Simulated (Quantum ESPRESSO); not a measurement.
## A series of single points on CaHCl

System: CaHCl (6 atoms in the cell).
Method: Kohn-Sham DFT of a periodic cell, PBE, SSSP 1.3 efficiency PBE, no spin polarisation (Quantum ESPRESSO 7.5).

The 7 runs differ only in the geometry, by an even scaling of the cell at fixed fractional positions. The structure derives from an entry of the Crystallography Open Database.

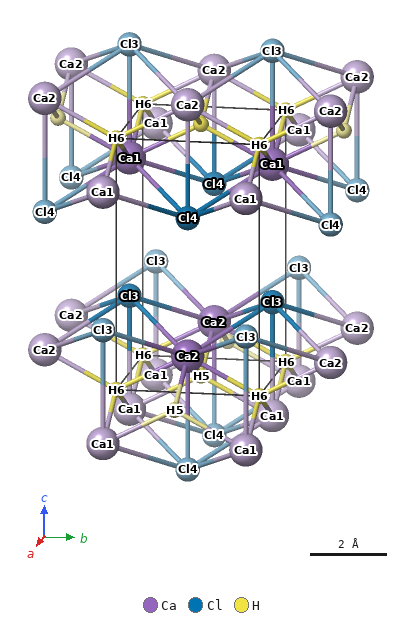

Figure 1. The structure of run 4 (ball-and-stick view of the cell of the calculation, seen slightly off an axis; neighbours outside the cell are drawn fainter; atoms are numbered from 1 in the order of the input). An atom can appear more than once, as a periodic image.

**Input of run 4**
```
&CONTROL
  calculation = 'scf'
  prefix = 'pwscf'
  outdir = './tmp'
  pseudo_dir = './pseudo'
  tstress = .true.
  disk_io = 'nowf'
/
&SYSTEM
  ibrav = 0
  nat = 6
  ntyp = 3
  ecutwfc = 60
  ecutrho = 480
  nbnd = 26
  occupations = 'smearing'
  smearing = 'fd'
  degauss = 0.00367493
/
&ELECTRONS
  conv_thr = 1.2d-09
  electron_maxstep = 120
  mixing_beta = 0.5
/
ATOMIC_SPECIES
Ca    40.0780 Ca_pbe_v1.uspp.F.UPF
Cl    35.4500 cl_pbe_v1.4.uspp.F.UPF
H      1.0080 H.pbe-rrkjus_psl.1.0.0.UPF
CELL_PARAMETERS angstrom
   3.8510000000    0.0000000000    0.0000000000
   0.0000000000    3.8510000000    0.0000000000
   0.0000000000    0.0000000000    6.8610000000
ATOMIC_POSITIONS crystal
Ca     0.5000000000    0.0000000000    0.8540000000
Ca     0.0000000000    0.5000000000    0.1460000000
Cl     0.5000000000    0.0000000000    0.3050000000
Cl     0.0000000000    0.5000000000    0.6950000000
H      0.5000000000    0.5000000000    0.0000000000
H      0.0000000000    0.0000000000    0.0000000000
K_POINTS automatic
7 7 4 0 0 0
```

Command:
```bash
OMP_NUM_THREADS=1 mpirun -n 2 pw.x -nk 2 -in pw.in > pw.out
```

Run 2 differs from it as follows:
```diff
-   3.8510000000    0.0000000000    0.0000000000
-   0.0000000000    3.8510000000    0.0000000000
-   0.0000000000    0.0000000000    6.8610000000
+   3.7989530793    0.0000000000    0.0000000000
+   0.0000000000    3.7989530793    0.0000000000
+   0.0000000000    0.0000000000    6.7682724168
```

**Results, with one run withheld**

```csv
run,volume per atom (Å³),"free energy per atom, from the lowest run given (meV)",pressure (GPa),gap on the mesh (eV)
1,15.941,52.50,7.68,4.22
2,16.280,?,?,?
3,16.619,25.61,5.09,4.31
4,16.958,16.01,3.98,4.34
5,17.298,8.68,2.96,4.38
6,17.637,3.40,2.03,4.41
7,17.976,0.00,1.18,4.43
```

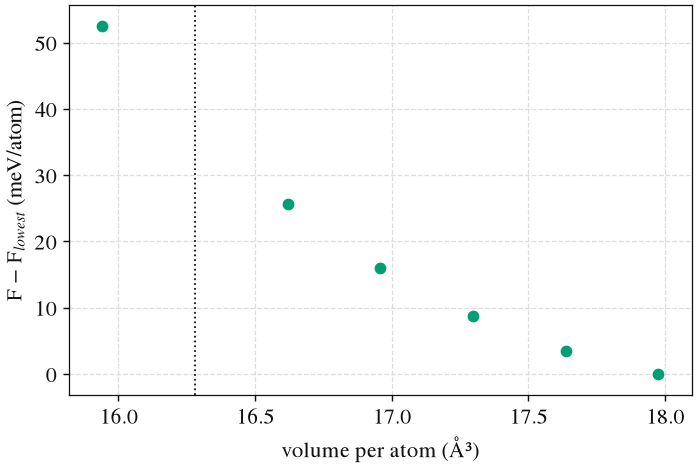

Figure 2. Free energy per atom of the runs given; the dotted line marks run 2.

Estimate the energy of run 2 from the others.

A cubic polynomial in V^(−2/3) (the Birch–Murnaghan form), fitted to the 6 runs given, misses them by at most 0.01 meV per atom. With x = V^(−2/3) − 0.15096 Å⁻², it reads F = 13.831 + 3908.5 x + 2.4231e+05 x² + 90784 x³ (meV per atom). At run 2 it gives 37.68 meV per atom, and the run itself gives 37.69. The slope of the fit gives a pressure −dF/dV of 6.33 GPa there, and the run prints 6.33 GPa. The fit has no minimum inside this range. The gap on the mesh goes, without turning, from 4.22 eV in run 1 to 4.43 eV in run 7; run 2 has 4.26 eV. These are gaps of this functional on this mesh, which can miss the band edges; they aren't the measured gap.

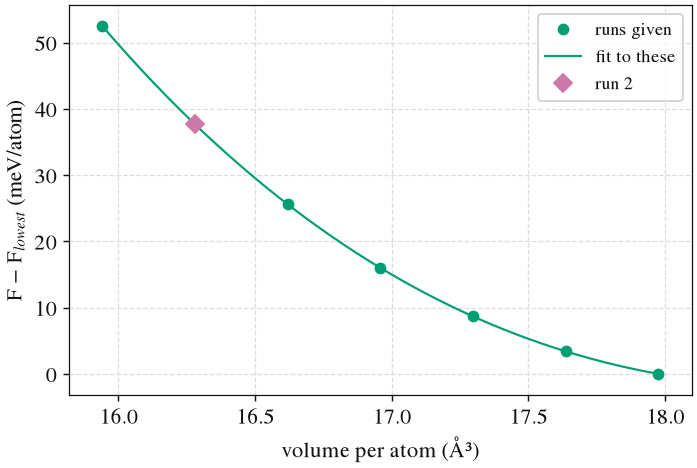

Figure 3. The fit and the withheld run.

**Some lines of the output (run 2)**
```
[...]
     number of k points=    30  Fermi-Dirac smearing, width (Ry)=  0.0037
     total energy              =    -219.30882902 Ry
     total energy              =    -219.37706611 Ry
     total energy              =    -219.38477447 Ry
     total energy              =    -219.38560130 Ry
     total energy              =    -219.38568086 Ry
     total energy              =    -219.38569076 Ry
     total energy              =    -219.38569230 Ry
     total energy              =    -219.38569232 Ry
     the Fermi energy is     7.6980 ev
!    total energy              =    -219.38569232 Ry
     The total energy is F=E-TS. E is the sum of the following terms:
     Computing stress (Cartesian axis) and pressure
          total   stress  (Ry/bohr**3)                   (kbar)     P=       63.25
```

Notes on the run: negative rho.

Timing: 7 timed runs behind this (PBE single point; inputs of 6 atoms) needed 24 to 35 s of wall time each (median 29 s), on 2 MPI ranks of Intel Xeon 6975P-C (Granite Rapids). The hosts were shared, so the times are rough.
